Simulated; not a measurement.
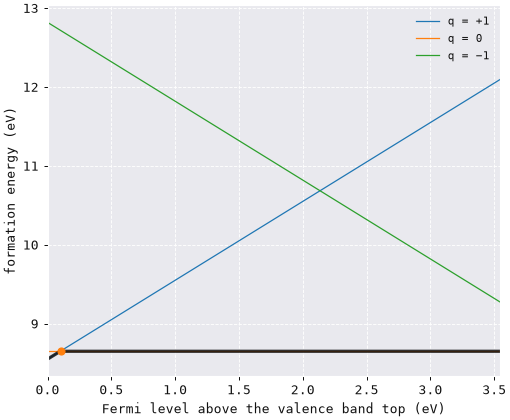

Calculation: charge states of a point defect in a periodic supercell, each relaxed, energies over the elements' standard states with the Fermi level at the host's valence band top, point-charge and potential alignment terms added, no band filling term, levels over that top; plane waves with PAW datasets; energies extrapolated to zero smearing. Level: PBE with D3(BJ), allowed.

| setting | value |
| --- | --- |
| host atoms in supercell | 48 |
| wave cutoff | 420 eV |
| k mesh | 2×2×2 |
| occupations | Gaussian |
| smearing width | 0.01 eV |
| k shift | (0.5, 0.5, 0.5) (mesh steps) |
| start displacement | 0 Å |
| defect kind | substitution |
| removed element | N |
| added element | As |
| defect place | (0.6666, 0.6666, 0.3334) (fraction of the host cell vector) |
| host gap | 3.544 eV |
| static dielectric xx yy zz | (6.53, 2.98, 6.55) |

Cell as given: a = 3.982 Å, b = 2.505 Å, c = 3.567 Å, α = 79.87°, β = 38.27°, γ = 61.87°; 2 atoms.

Formation energy of each charge state against the Fermi level for substitution (removed N, added As) in BN. The thick line follows the lowest charge state; the axis spans the host's computed gap.

The stable charge changes at 0.10 eV (+1/0) above the valence band top. Of the charges run, the lowest is +1 at the valence band top, 0 at mid-gap and 0 at the conduction band bottom, 3.54 eV higher. With the Fermi level at mid-gap the formation energy is 8.7 eV against the elements' standard states.

Keep in mind: a crossing between the sampled k points may be missed; bands overlap; charged cell in a neutralising background; coarse k mesh; potential alignment in doubt; small supercell; starting moments lost; symmetry that the supercell leaves at the site kept.

Wall times with 48 atoms in the input: PBE+D3(BJ) single point, 12 s; PBE+D3(BJ) relaxation (3 runs), 87 s to 2.4 min each. They ran on 4 threads of Arm Neoverse V1. Launch command: `dft run input.yaml --threads 4 --pin off --max-ram 6144MiB --backend cpu --events-out ev --progress --plain --runs-dir out`. Each time covers all that its run computed. The machines were shared with other jobs. The program was a development build.
